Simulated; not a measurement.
W (slab)

Input

```
crystal:
  lattice:
    - [3.1835586448, 0.0, 0.0]
    - [0.0, 3.1835586448, 0.0]
    - [0.0, 0.0, 21.3671172896]
  atoms:
    - { symbol: W, position: [0.5, 0.5, 0.3510066378] }
    - { symbol: W, position: [0.0, 0.0, 0.4255033189] }
    - { symbol: W, position: [0.5, 0.5, 0.5] }
    - { symbol: W, position: [0.0, 0.0, 0.5744966811] }
    - { symbol: W, position: [0.5, 0.5, 0.6489933622] }
basis:
  ecutwfc: 420
kpoints:
  mp_grid: { grid: [11, 11, 1] }
hamiltonian:
  xc: pbe
scf:
  occupations: { method: gaussian, width: 0.1 }
output:
  forces: true
  stress: true
  eigenvalues: true
  write_density: true
  write_potential: true
  elf: true
  volumetric_format: npy
efield:
  axis: 3
  dipole_correction: true
  ramp_width: 0.04
```

Launched as:

```sh
dft run input.yaml --threads 1 --pin off --max-ram 2560MiB --backend cpu --events-out ev --progress --plain --runs-dir out
```

Changed on purpose from its base cell (repeats removed: 2); not relaxed (largest force 1.7 eV/Å).

These are results of an electronic-structure code, DFT PBE, scalar-relativistic, plane waves, PAW, not measurements.

**What can the converged valence pseudo-density and electron localisation function tell about the bonding?**

W–W (2.76 Å): the density is about 0.42 e/Å³ at the midpoint; the ELF is about 0.45 at the midpoint.

**Metal or insulator at this level of theory?**

It has no gap at the Fermi level in this calculation.

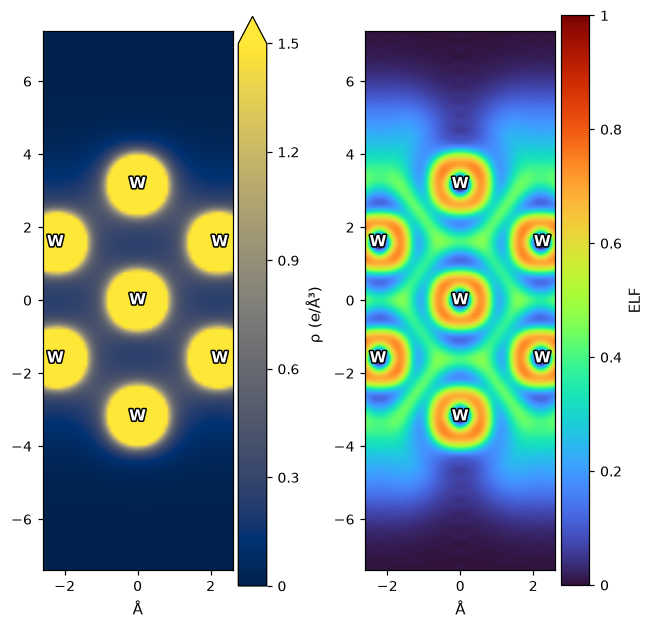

Computed valence pseudo-density and electron localisation function on the (110) plane of the calculation cell, a cut from vacuum to vacuum, in this order. 

The density is the valence pseudo-density of a PAW calculation; it isn't the true density close to the nuclei.

Time and hardware: the PBE single point behind this (5 atoms in its input) took 22 s (wall time) on one thread of virtual AMD Turin (Zen 5), with a peak memory of 0.47 GiB. The host was shared with other jobs. The program was a development build.
